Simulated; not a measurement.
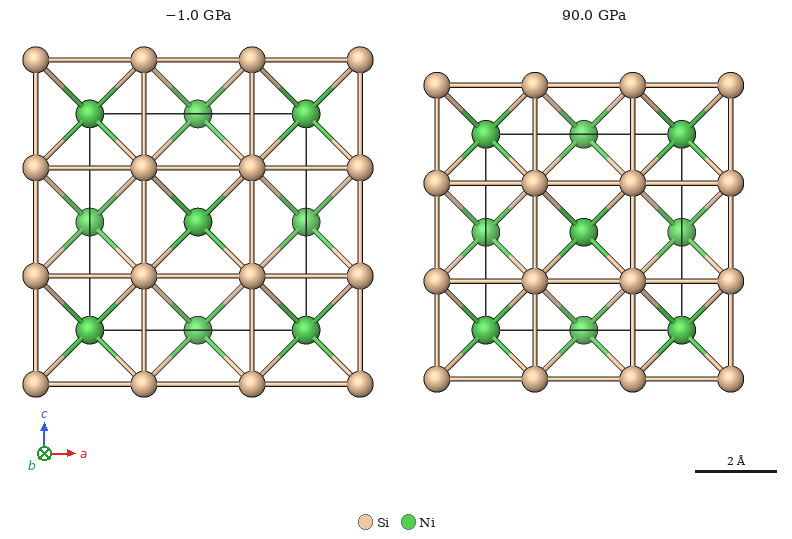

Crystalline Si₂Ni (set up in Fm-3m), relaxed (cell and atoms) at several target pressures. The picture shows the first and the last member. A ball-and-stick model of the conventional cell (4 times the calculation's cell), seen along the b axis. Lengths and directions refer to the drawn axes.

Computed with an electronic-structure code: DFT PBEsol, scalar-relativistic, plane waves, PAW. Set-up: plane-wave cutoff 420 eV; k-point mesh 14 × 14 × 14; occupations gaussian; smearing width 0.1 eV; no spin polarisation; cell and atoms relaxed; force threshold 0.008 eV/Å.

```
pressure (GPa)  volume (Å³/atom)  a (Å)
          −1.0            13.143  5.403
           0.0            13.059  5.391
           1.0                 ?      ?
           4.0            12.747  5.348
          12.0            12.228  5.275
          25.0            11.583  5.180
          50.0            10.707  5.046
          90.0             9.769  4.894
```

Fill in the missing row.

Answer. Murnaghan's form V = V₀(1 + B′P/B₀)^(−1/B′), with V₀ = 13.059 Å³ from the row at zero pressure, fits the other rows with B₀ = 161 GPa and B′ = 4.14 (largest miss 0.012 Å³). At 1.0 GPa it gives 13.059 × (1 + 4.14 × 1.0/161)^(−1/4.14) = 12.979 Å³ per atom. The calculation gives 12.978 Å³/atom (a = 5.380 Å). The estimate is 0.001 Å³/atom too high. From the first member to the last: Si–Si 2.701 → 2.447 Å, Ni–Si 2.340 → 2.119 Å.

The whole series:

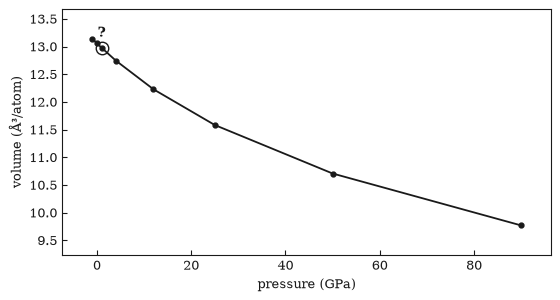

Time and hardware: 8 of the runs behind this (inputs of 3 atoms) needed 9.4 to 18 s of wall time each (median 16 s), on one thread of Arm Neoverse V1. Of these: PBEsol cell relaxation, 18 s. Launch command: `dft run input.yaml --threads 1 --pin off --max-ram 2560MiB --backend cpu --events-out ev --progress --plain --runs-dir out`. The hosts were shared, and the program was a development build.
